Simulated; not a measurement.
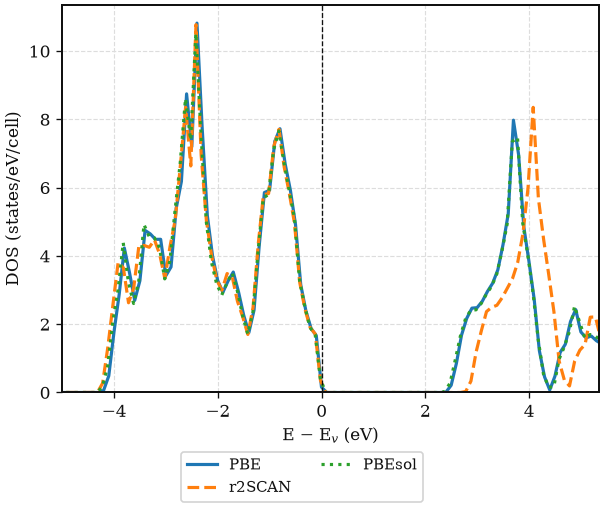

Total densities of states of BaTiO3, space group Amm2 (No. 38), 5 atoms in the cell, by three methods on the same cell. Each is counted from its own valence-band top.

How do the methods compare?

PBE gives a gap of 2.39 eV, r2SCAN gives a gap of 2.75 eV and PBEsol gives a gap of 2.35 eV.

Settings. PBE: DFT PBE, scalar-relativistic, plane waves, PAW, no spin polarisation, 8×8×8 k mesh, 420 eV cutoff. r2SCAN: DFT r2SCAN, scalar-relativistic, plane waves, PAW, spin-polarised, 8×8×8 k mesh, 500 eV cutoff, Gaussian smearing of 0.02 eV. PBEsol: DFT PBEsol, scalar-relativistic, plane waves, PAW, no spin polarisation, 8×8×8 k mesh, 420 eV cutoff, Gaussian smearing of 0.02 eV.

Cost: 3 timed runs behind this needed 70 s to 5.8 min of wall time each, on one thread of Intel Xeon 6975P-C (Granite Rapids) or Intel Xeon Platinum 8488C (Sapphire Rapids). Shared hosts; development build.
